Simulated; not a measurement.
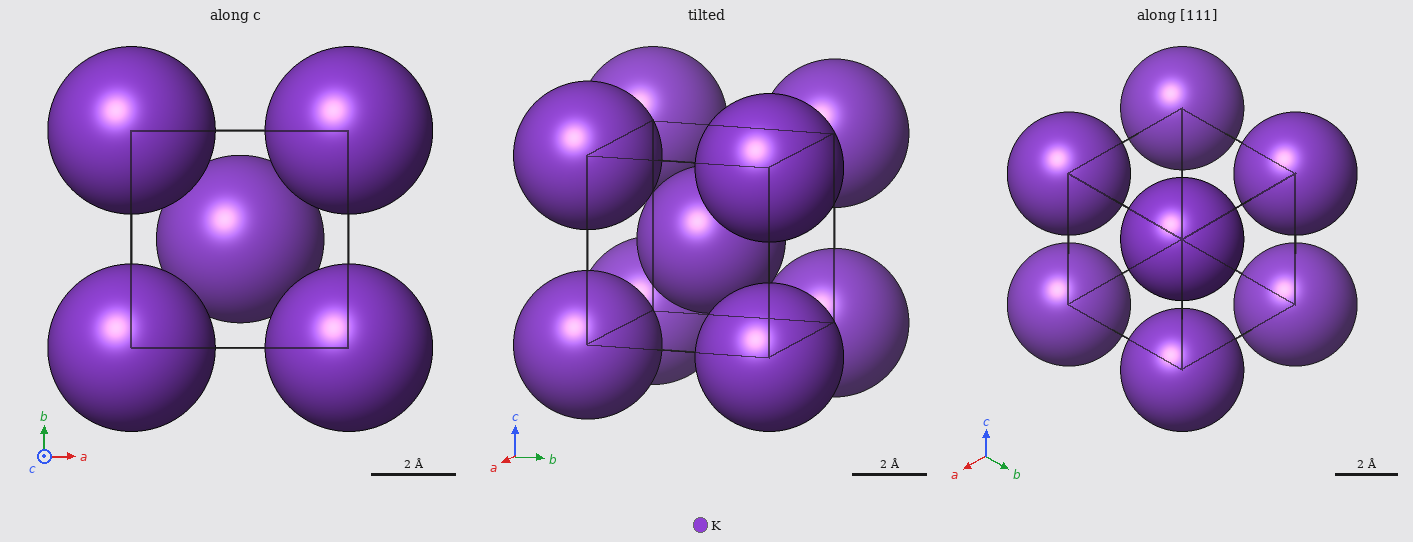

View along the c axis, slightly off an axis and along [111], drawn as a space-filling model. The parallelepiped is the conventional unit cell. Cell: a = 5.236 Å, b = 5.236 Å, c = 5.236 Å, α = 90.00°, β = 90.00°, γ = 90.00°.

- The element is potassium.
- Space group: Im-3m (No. 229). Lattice: body-centred cubic.
- Structure type: body-centred cubic (W type).
- The cell holds two atoms.
- Around each K lie eight K in a cubic arrangement at about 4.5 Å.

Its origin is a measured structure from the Crystallography Open Database. Earlier steps of the study, as a rule a relaxation of our own, may have changed the cell and positions, so they can lie some per cent off the listed ones. The program was used for an electronic-structure calculation on it.

Run time: a run of the PBEsol single point behind this (2 atoms in its input) took 7.7 s (wall time) on one thread of Arm Neoverse V1, with a peak memory of 0.38 GiB. The host was shared, and the program was a development build.
